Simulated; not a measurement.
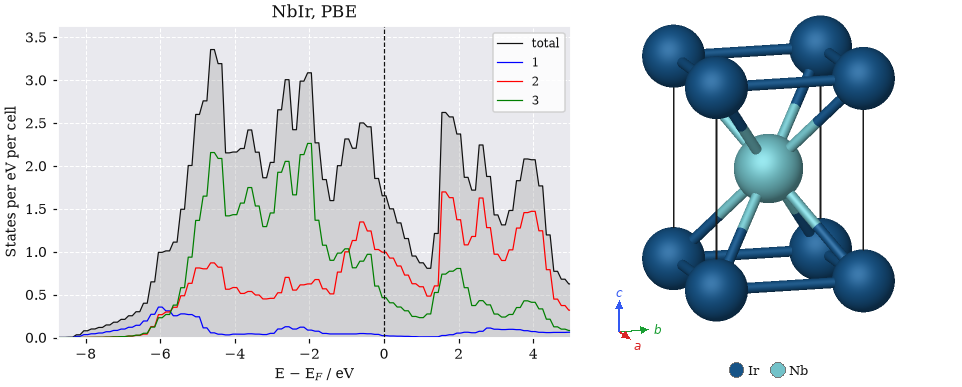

Density of states, beside the structure. Energies are counted from the Fermi level. The partial curves are projected on atomic shells.

Calculation on NbIr, space group P4/mmm (No. 123), 2 atoms in the cell; a = 2.850 Å, c = 3.861 Å (tetragonal axes).

PBE, all-electron LAPW, no spin polarisation, no spin-orbit coupling, 9×9×7 k mesh in the self-consistent step, Fermi-Dirac smearing of 0.05 eV.

Q: Assign each number in the legend. The candidates: Ir d, Ir s, Nb d.

A: 1 is Ir s; 2 is Nb d; 3 is Ir d.

Q: Metal or insulator, and how many states lie at the Fermi level?

A: It is a metal. The density of states at the Fermi level is about 1.7 per eV and cell (mean within 0.25 eV), or 0.85 per atom.

The density of states comes from the program's own step for it, whose mesh and broadening can differ from those of the self-consistent step. Spin-orbit coupling is left out, which matters for Ir. The cell is at 6 GPa in this functional.

Run time: the run behind this (2 atoms in its input) took 70 s (wall time) on one thread of AMD EPYC (Zen 3), with a peak memory of 0.43 GiB. The host was shared with other jobs. The program was a development build.
